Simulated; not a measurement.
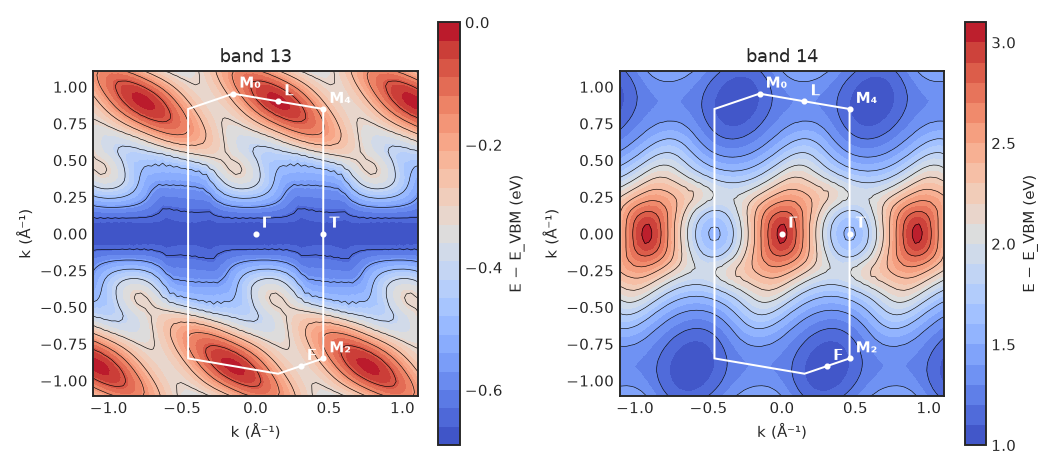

Two bands of Ba$_{2}$HN (R-3m) over the plane through Γ, T and L: the highest mostly filled and the lowest mostly empty one.

Level of theory: DFT PBEsol, scalar-relativistic, plane waves, PAW; levels and slopes on a dense k mesh at the converged density. No spin polarisation. The levels come from a k mesh of 18×18×18 points. Unrelaxed database geometry.

**Give both levels and their distance at the named points.**

| point | lower band (eV) | upper band (eV) | distance (eV) |
| --- | --- | --- | --- |
| Γ | −0.70 | 3.07 | 3.77 |
| T | −0.67 | 1.57 | 2.24 |
| L | −0.01 | 1.30 | 1.32 |
| F | −0.31 | 1.01 | 1.32 |

**Where are the band edges of the whole zone?**

The valence band has six equivalent maxima on the T–H₂ line, principal masses 0.71, 0.81 and 1.34 mₑ; the conduction band has three equivalent minima at F, principal masses 0.68, 0.81 and 1.34 mₑ. The gap is indirect, 1.00 eV at this level of theory, which underestimates gaps and can reorder valleys that lie close. Another valley lies within 0.05 eV of an edge.

Spin-orbit coupling, left out here, can change the gap, its kind, the place of the band edges and the masses, since the compound holds Ba. The mesh is coarse (steps of 0.10 Å⁻¹).

Cost: the run behind this (4 atoms in its input) needed 56 s on one thread of Arm Neoverse V2, with a peak memory of 0.73 GiB. Launch command: `dft run input.yaml --threads 1 --pin off --max-ram 3072MiB --backend cpu --events-out ev --progress --plain --runs-dir out`. The host was shared, and the program was a development build.
